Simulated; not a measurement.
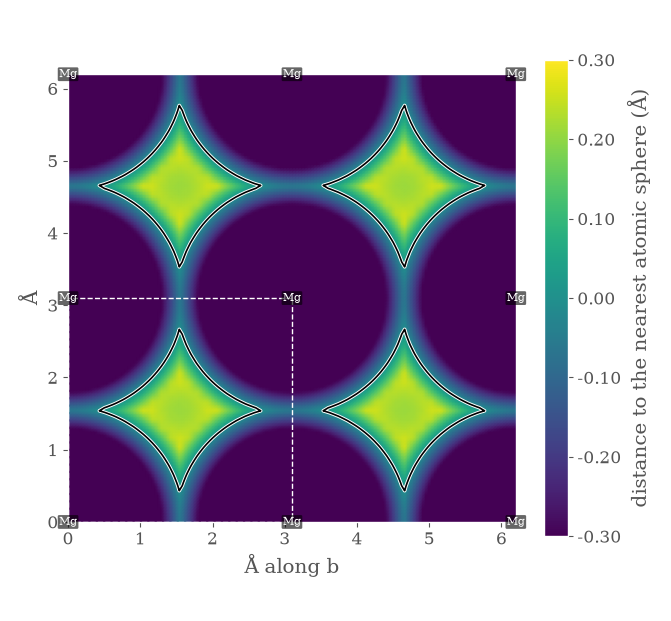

Map of the distance to the nearest atomic sphere in MgRh (Pm-3m, No. 221), computed on the section x = 0.000 (parallel to b and c; the dashed line is one cell). The black line marks the spheres' surfaces; positive values are empty space; unlabelled circles belong to atoms above or below the section.

Atoms are hard spheres with metallic radii: Mg 1.60 Å, Rh 1.34 Å.

Source of the atomic positions: a calculation's input that goes back to an entry of the Crystallography Open Database (an earlier step may have relaxed or displaced it).

```cif
data_structure
_symmetry_space_group_name_H-M 'P 1'
_symmetry_Int_Tables_number 1
_cell_length_a 3.0992
_cell_length_b 3.0992
_cell_length_c 3.0992
_cell_angle_alpha 90.000
_cell_angle_beta 90.000
_cell_angle_gamma 90.000
_cell_volume 29.77
loop_
_atom_site_label
_atom_site_type_symbol
_atom_site_fract_x
_atom_site_fract_y
_atom_site_fract_z
_atom_site_occupancy
Mg1 Mg 0.00000 0.00000 0.00000 1
Rh1 Rh 0.50000 0.50000 0.50000 1
```

Where is the largest hole in this section, and how large is it?

Answer. At 0.000, 0.655, 0.500 (fractional), where the distance reaches 0.28 Å; it is enclosed by 2 Rh + 2 Mg in a distorted tetrahedral arrangement. It is the largest hole of the crystal.

How much of the crystal lies outside the spheres?

Answer. About 13 % of the cell's volume, and 17 % of this section's area.

What can pass through?

Answer. The largest sphere that fits anywhere has a diameter of 0.56 Å; the largest that can travel through the crystal, about 0.2 Å.

A run of the PBEsol single point behind this (2 atoms in its input) took 5.6 s (wall time) on one thread of Arm Neoverse V1, with a peak memory of 0.35 GiB. Launch command: `dft run input.yaml --threads 1 --pin off --max-ram 2560MiB --backend cpu --events-out ev --progress --plain --runs-dir out`. The host was shared with other jobs. The program was a development build.
